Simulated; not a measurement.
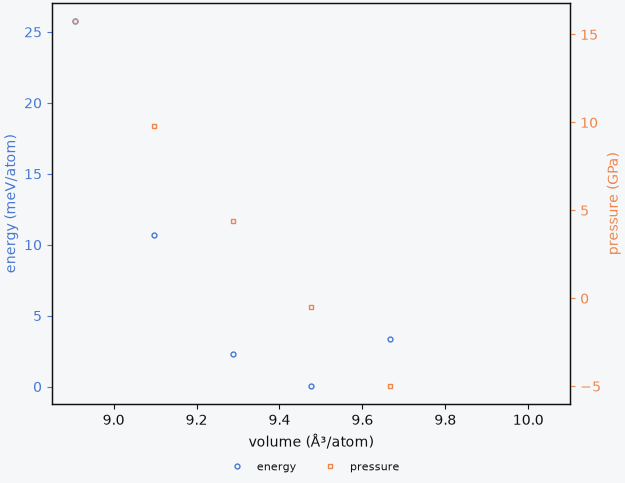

The picture above shows the energy and pressure against volume for BN, space group Fmm2 (No. 42).

Starting cell:
```
CELL_PARAMETERS angstrom
0.00000 3.49532 2.16609
1.25163 0.00000 2.16609
1.25163 3.49532 0.00000
ATOMIC_POSITIONS crystal
N 0.66665 0.66665 0.33335
B 0.00005 0.00005 0.99995
```

Method: plane-wave DFT, no spin polarisation; energies at scaled volumes of the given cell, shape and fractions fixed, counted from the fit's minimum, third-order Birch-Murnaghan fit. Level: r2SCAN.

k mesh 13×13×13; occupations Fermi–Dirac; smearing width 0.05 eV; potentials built-in PAW; wave cutoff 500 eV; density cutoff 2000 eV.

The points at volume 9.86 Å³/atom and 10.04 Å³/atom are left out of the plot. What values does the calculation give there?

```
volume (Å³/atom)  energy (meV/atom)  pressure (GPa)
            9.86              11.71           -9.11
           10.04              24.73          -12.86
```

Limits of the calculation: shape and atomic fractions are frozen while scaling, which makes layered, chain and framework solids too stiff.

Time and hardware: the r2SCAN equation of state behind this (2 atoms in its input) took 52 s of wall time on 2 threads of Intel Xeon at 2.7 GHz. The host was shared with other jobs. The program was a development build.
